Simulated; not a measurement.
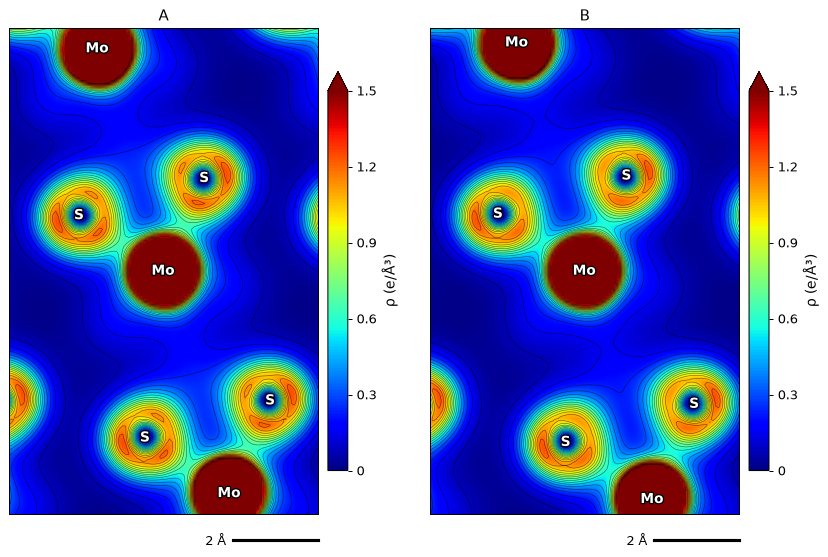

MoS$_{2}$. The valence pseudo-density of two cells that differ in size, on the (101̄) plane of each (indices in the axes of the calculation cell), at one length scale and on one colour scale; one has 17.4 and the other 18.8 Å³ an atom.

These are results of an electronic-structure code, Kohn-Sham DFT of a periodic cell, PBEsol, built-in PAW, not measurements.

Core electrons are frozen (PAW), and the valence fields are smoothed inside the atomic spheres.

The larger cell:

```yaml
crystal:
  lattice:
    - [3.22198, 0.00000, 0.00000]
    - [-1.61099, 0.93010, 6.27062]
    - [1.61099, -2.79031, 0.00000]
  atoms:
    - { symbol: Mo, position: [0.00000, 0.00000, 0.00000] }
    - { symbol: S, position: [0.41700, 0.25100, 0.41700] }
    - { symbol: S, position: [0.25000, 0.75000, 0.25000] }
```

The smaller cell: a = 3.139 Å, b = 6.372 Å, c = 3.139 Å, α = 104.26°, β = 60.00°, γ = 104.26°.

Which is the denser cell? Describe the effect of the change.

Answer. Panel A is the smaller cell, by 8 % in volume. From the larger cell to the smaller, the shortest Mo–S contact goes from 2.43 to 2.37 Å, and the density at its midpoint from 0.58 to 0.65 e/Å³; the pressure goes from −8 to 3.6 GPa; the Kohn–Sham gap goes from 0.95 eV to 0.89 eV.

Of two timed runs behind this (PBEsol single point; inputs of 3 atoms), the shorter took 8.2 s of wall time and the longer 12 s, on 1 to 2 threads of Arm Neoverse V2 or Intel Xeon at 2.3 GHz. Launch command of the longer: `dft run input.yaml --threads 1 --pin off --max-ram 3584MiB --backend cpu --events-out ev --progress --plain --runs-dir out`. The hosts were shared with other jobs. The program was a development build.
